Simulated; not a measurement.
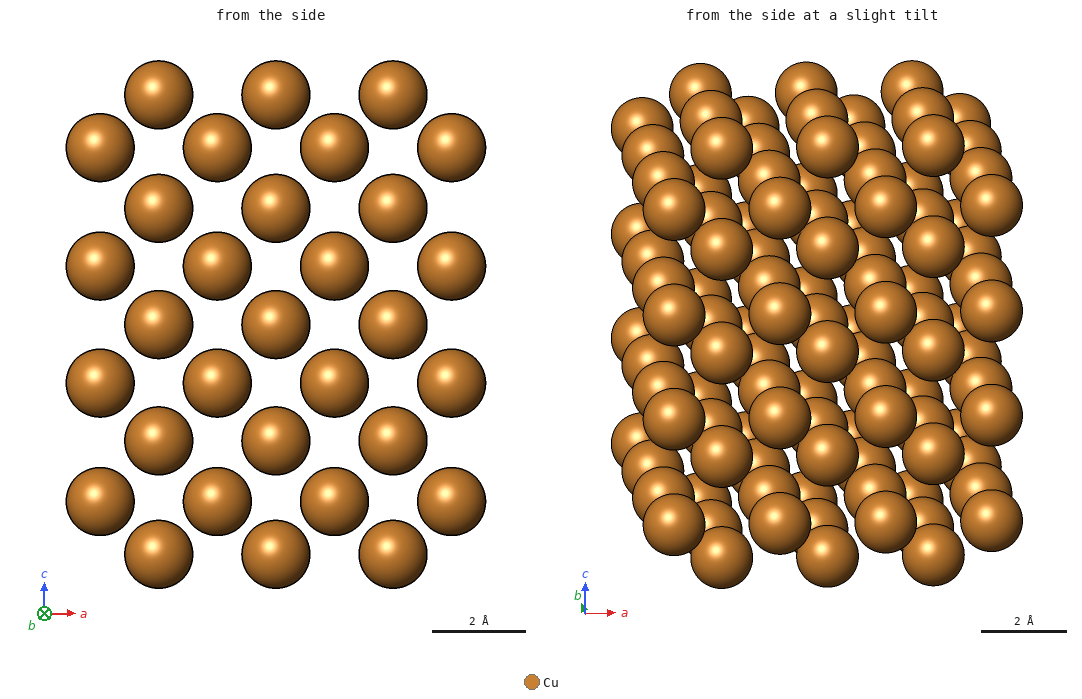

A spheres-only picture of a periodic slab, seen from the side and from the side at a slight tilt. The surface normal points up in side views; the vacuum is left out. 3×3 cells are drawn in the plane, with atoms at the edges repeated.

The cell holds 9 Cu. The slab was cut from bulk Cu (Fm-3m).

Question: Read the thickness off the scale bar.

Answer: About 10 Å from the lowest to the highest atom.

Question: What is the stacking of atomic planes, top to bottom?

Answer: Nine planes: Cu / Cu / Cu / Cu / Cu / Cu / Cu / Cu / Cu.

Question: What is the orientation of the surface?

Answer: (1 1 0).

Results below were computed with DFT PBEsol, scalar-relativistic, plane waves, PAW; the settings were a cutoff energy of 420 eV, a 14×10×1 grid in reciprocal space, Gaussian smearing of 0.1 eV, no spin polarisation.

Question: State the work functions.

Answer: 4.48 eV on both faces.

The structure comes from a structure based on an entry of the Crystallography Open Database, from which, or from its relaxed cell, a slab was cut. The atoms were relaxed in a fixed cell with DFT PBEsol, scalar-relativistic, plane waves, PAW.

The PBEsol relaxation behind this (9 atoms in its input) took 14 min of wall time on one thread of Intel Xeon at 2.7 GHz, with a peak memory of 1 GiB. Launch command: `dft run input.yaml --threads 1 --pin off --max-ram 2560MiB --backend cpu --events-out ev --progress --plain --runs-dir out`. The host was shared with other jobs. The program was a development build.
